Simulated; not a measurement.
**Two runs on LiAl**

System: LiAl (Fd-3m, 4 atoms in the cell).
Method of the first run: DFT PBE, scalar-relativistic, plane waves, PAW, no spin polarisation.

The structure was made by swapping elements on the sites of another compound; it need not be a known phase. Text and figures count atoms from 1; the logs count them from 0 in places.

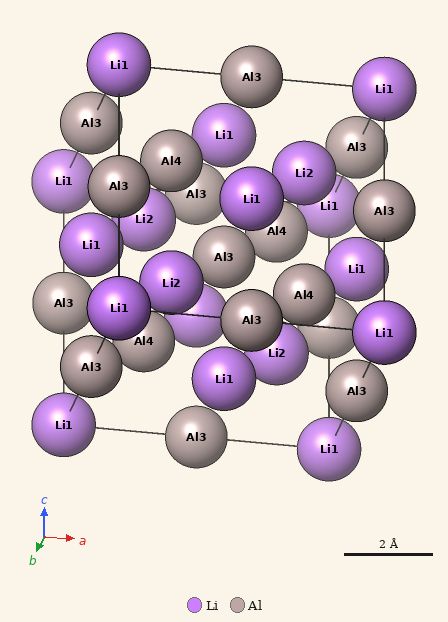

The structure as given in the input (spheres-only view of the cell 4 times as large as that of the calculation, set on its symmetry axes, seen at an oblique angle; atoms are numbered from 1 in the order of the input).

### Input file, the first run
```yaml
crystal:
  lattice:
    - [0.0, 3.0806666328, 3.0806666328]
    - [3.0806666328, 0.0, 3.0806666328]
    - [3.0806666328, 3.0806666328, 0.0]
  atoms:
    - { symbol: Li, position: [0.0, 0.0, 0.0] }
    - { symbol: Li, position: [0.25, 0.25, 0.25] }
    - { symbol: Al, position: [0.5, 0.5, 0.5] }
    - { symbol: Al, position: [0.75, 0.75, 0.75] }
basis:
  ecutwfc: 420
kpoints:
  mp_grid: { grid: [12, 12, 12] }
hamiltonian:
  xc: pbe
scf:
  occupations: { method: gaussian, width: 0.1 }
output:
  forces: true
  stress: true
  eigenvalues: true
```

Launched with:
```bash
dft run input.yaml --threads 1 --pin off --max-ram 1331MiB --backend cpu --events-out ev --progress --plain --runs-dir out
```

Hardware: 1 thread of an x86-64 CPU, shared host.

### Output, shortened to warnings, some set-up lines, iterations and results (the first run)
```
Basis set: ecut = 420 eV, 1139 PW (Γ), exchange–correlation on 60×60×60 points (8 copies of the dense FFT grid, shifted against one another)
Symmetry: 48 space group operations
k-points: 72 of 1728
Initial density: superposition of atomic densities (neutral atoms: chi_scale 0, normalization atom), corrected by the library's trained network
[...]
SCF iter   1: F=—  HF=-1485.029638 eV  |F-HF|=—  |Δ(HF+E_count)|=         —  Δρ=1.98e-3  dr2=1.72e-3  ethr=1.77e-3  ⟨swp⟩=5.3  Hψ=5123  notcnv=0
SCF iter   2: F=—  HF=-1485.029806 eV  |F-HF|=—  |Δ(HF+E_count)|=   1.67e-4  Δρ=1.24e-3  dr2=6.89e-4  ethr=1.43e-5  ⟨swp⟩=1.0  Hψ=1297  notcnv=0
SCF iter   3: F=—  HF=-1485.029872 eV  |F-HF|=—  |Δ(HF+E_count)|=   6.62e-5  Δρ=6.70e-5  dr2=2.11e-6  ethr=5.74e-6  ⟨swp⟩=1.0  Hψ=720  notcnv=0
SCF iter   4: F=—  HF=-1485.029876 eV  |F-HF|=—  |Δ(HF+E_count)|=   4.44e-6  Δρ=1.06e-5  dr2=1.03e-7  ethr=1.75e-8  ⟨swp⟩=2.0  Hψ=958  notcnv=0
SCF iter   5: F=-1485.029876 eV  HF=-1485.029876 eV  |F-HF|=7.24e-9  |Δ(HF+E_count)|=   2.38e-8  Δρ=4.03e-6  dr2=1.79e-8  ethr=8.61e-10  ⟨swp⟩=1.7  Hψ=1009  notcnv=0
SCF iter   6: F=-1485.029876 eV  HF=-1485.029876 eV  |F-HF|=1.00e-10  |Δ(HF+E_count)|=   3.06e-9  Δρ=7.34e-7  dr2=4.10e-10  ethr=1.49e-10  ⟨swp⟩=2.0  Hψ=2186  notcnv=0
SCF 1 converged in 6 iterations: F = -1485.029876 eV  dr2 = 4.10e-10
SCF converged after 6 iterations
Free energy (F): -1485.029876 eV
Harris-Foulkes:  -1485.029876 eV  (|F-HF|=1.00e-10)
Internal energy: -1485.026119 eV  (E = F + TS)
E sigma→0 (E₀):  -1485.027998 eV
Entropy (-TS):   -0.003757 eV (-0.939 meV/atom)
Fermi energy:    6.180386 eV
--- Per-component energies (eV) ---
  E_band       = -146.664516
  E_kinetic    = 91.137404
  E_local      = -219.483887  (includes V_loc(G=0)·N_el)
  E_nonlocal   = -44.632375
  E_hartree    = 72.860228
  E_xc         = -101.263790
  E_vxc        = -86.041141  (∫ρ·V_xc dr)
  E_paw        = -977.454792  (= ΣΔE_a)
  E_vpaw       = -33.364832  (= ΣTr[D̂ρ^β])
  E_aug_tail   = 0.000042  (compensation charges beyond the density's cutoff)
  E_ewald      = -306.188952
  E_smearing   = -0.003757  (= −TS)
  E_closure    = 0.000000  (closes the sum)
  Σ components = -1485.029876   (vs F -1485.029876, Δ=0.00e0)
--- Forces (eV/Å), atoms counted from 1 ---
  atom   1  Li    -0.00000000    -0.00000000    -0.00000000
  atom   2  Li    -0.00000000    -0.00000000    -0.00000000
  atom   3  Al    -0.00000000     0.00000000     0.00000000
  atom   4  Al    -0.00000000     0.00000000     0.00000000
  max |Σ_I F_I| component: 9.71e-17 eV/Å
--- Stress (GPa, compression-positive) ---
        5.423898      -0.000000       0.000000
        0.000000       5.423898       0.000000
        0.000000      -0.000000       5.423898
  P = ⅓ Tr σ = 5.4239 GPa (54.239 kbar)
```

The input of the second run differs as follows (lines with − go, lines with + come):
```diff
-  mp_grid: { grid: [12, 12, 12] }
+  mp_grid: { grid: [6, 6, 6] }
```

Predict how the results change.

The free energy of the second run is 8.0 meV per atom higher, which measures how much it depends on this numerical setting. The number of SCF iterations is the same. The irreducible k-points go from 72 to 16.

### Output, shortened to warnings, some set-up lines, iterations and results (the second run)
```
Basis set: ecut = 420 eV, 1139 PW (Γ), exchange–correlation on 60×60×60 points (8 copies of the dense FFT grid, shifted against one another)
Symmetry: 48 space group operations
k-points: 16 of 216
Initial density: superposition of atomic densities (neutral atoms: chi_scale 0, normalization atom), corrected by the library's trained network
[...]
SCF iter   1: F=—  HF=-1484.997644 eV  |F-HF|=—  |Δ(HF+E_count)|=         —  Δρ=1.74e-3  dr2=1.28e-3  ethr=1.77e-3  ⟨swp⟩=5.2  Hψ=1114  notcnv=0
SCF iter   2: F=—  HF=-1484.997792 eV  |F-HF|=—  |Δ(HF+E_count)|=   1.49e-4  Δρ=8.69e-4  dr2=3.19e-4  ethr=1.06e-5  ⟨swp⟩=1.1  Hψ=289  notcnv=0
SCF iter   3: F=—  HF=-1484.997885 eV  |F-HF|=—  |Δ(HF+E_count)|=   9.22e-5  Δρ=3.15e-5  dr2=1.51e-6  ethr=2.65e-6  ⟨swp⟩=1.0  Hψ=160  notcnv=0
SCF iter   4: F=—  HF=-1484.997888 eV  |F-HF|=—  |Δ(HF+E_count)|=   3.48e-6  Δρ=1.01e-5  dr2=8.50e-8  ethr=1.26e-8  ⟨swp⟩=2.3  Hψ=211  notcnv=0
SCF iter   5: F=-1484.997888 eV  HF=-1484.997888 eV  |F-HF|=6.54e-10  |Δ(HF+E_count)|=   8.13e-9  Δρ=1.51e-6  dr2=8.99e-10  ethr=7.08e-10  ⟨swp⟩=2.2  Hψ=220  notcnv=0
SCF iter   6: F=-1484.997888 eV  HF=-1484.997888 eV  |F-HF|=4.55e-13  |Δ(HF+E_count)|=  7.03e-10  Δρ=3.40e-8  dr2=4.71e-13  ethr=7.49e-12  ⟨swp⟩=1.1  Hψ=448  notcnv=0
SCF 1 converged in 6 iterations: F = -1484.997888 eV  dr2 = 4.71e-13
SCF converged after 6 iterations
Free energy (F): -1484.997888 eV
Harris-Foulkes:  -1484.997888 eV  (|F-HF|=4.55e-13)
Internal energy: -1484.992130 eV  (E = F + TS)
E sigma→0 (E₀):  -1484.995009 eV
Entropy (-TS):   -0.005758 eV (-1.439 meV/atom)
Fermi energy:    6.125289 eV
--- Per-component energies (eV) ---
  E_band       = -146.669606
  E_kinetic    = 91.220851
  E_local      = -219.431418  (includes V_loc(G=0)·N_el)
  E_nonlocal   = -44.700147
  E_hartree    = 72.834624
  E_xc         = -101.267499
  E_vxc        = -86.051206  (∫ρ·V_xc dr)
  E_paw        = -977.459632  (= ΣΔE_a)
  E_vpaw       = -33.376968  (= ΣTr[D̂ρ^β])
  E_aug_tail   = 0.000042  (compensation charges beyond the density's cutoff)
  E_ewald      = -306.188952
  E_smearing   = -0.005758  (= −TS)
  E_closure    = -0.000000  (closes the sum)
  Σ components = -1484.997888   (vs F -1484.997888, Δ=0.00e0)
--- Forces (eV/Å), atoms counted from 1 ---
  atom   1  Li     0.00000000     0.00000000     0.00000000
  atom   2  Li     0.00000000     0.00000000     0.00000000
  atom   3  Al     0.00000000     0.00000000    -0.00000000
  atom   4  Al    -0.00000000     0.00000000     0.00000000
  max |Σ_I F_I| component: 1.08e-17 eV/Å
--- Stress (GPa, compression-positive) ---
        5.305420      -0.000000       0.000000
       -0.000000       5.305420      -0.000000
       -0.000000       0.000000       5.305420
  P = ⅓ Tr σ = 5.3054 GPa (53.054 kbar)
```

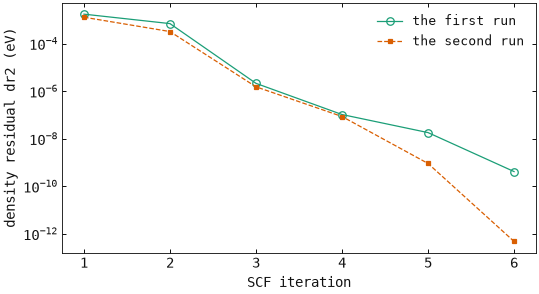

Convergence of the two runs: density residual dr2 against the SCF iteration. The first run takes 6 iterations in all, and the second run takes 6.

### The two runs side by side

| quantity | the first run | the second run |
| --- | --- | --- |
| outcome | converged | converged |
| free energy per atom (eV) | −371.2575 | −371.2495 |
| energy per atom, smearing taken to zero (eV) | −371.2570 | −371.2488 |
| gap on the mesh (eV) | 0.00 | 0.00 |
| pressure (GPa) | 5.42 | 5.31 |
| largest force (eV/Å) | 0.000 | 0.000 |
| SCF iterations | 6 | 6 |
| irreducible k-points | 72 | 16 |
| plane waves at Γ | 1139 | 1139 |

For the first run: The cell is under a pressure of 5.4 GPa at this level, so it is not at its volume of zero pressure. For the second run: The cell is under a pressure of 5.3 GPa at this level, so it is not at its volume of zero pressure.

Cost: of two timed runs behind this (PBE single point; inputs of 4 atoms), the shorter took 0.48 s of wall time and the longer 1.1 s, on one thread (processor not recorded). The program was a development build.
